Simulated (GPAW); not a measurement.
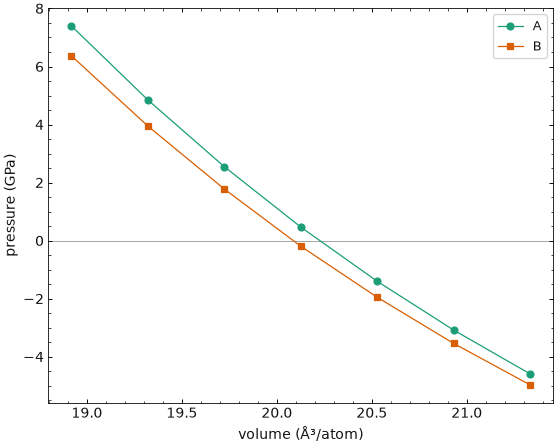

The plot gives the computed pressure against volume, with one curve for each functional, for Si (space group P6_3/mmc). The labels are replaced by letters. In alphabetical order the cases are: PBEsol; r2SCAN.

Calculation (GPAW 26.7.0): PAW DFT in plane waves, on a grid or in atomic orbitals, no spin polarisation; energies at scaled volumes of the given cell, shape and fractions fixed, counted from the fit's minimum, third-order Birch-Murnaghan fit. All runs: no spin polarisation.

| setting | value |
| --- | --- |
| occupations | Fermi–Dirac |
| smearing width | 0.05 eV |
| wave cutoff | 600 eV |

### Which letter stands for which functional?

A: r2SCAN; B: PBEsol.

Caveats: the atomic fractions, and in a volume scan the shape, are frozen while scaling, which makes layered, chain and framework solids too stiff.

Of two timed runs behind this (inputs of 4 atoms), the shorter took 1.7 min of wall time and the longer 7.4 min, on 1 to 4 threads or MPI ranks of Intel Xeon Platinum 8488C (Sapphire Rapids) or Intel Xeon at 2.5 GHz (Skylake/Cascade Lake). The hosts were shared, so the times are rough.
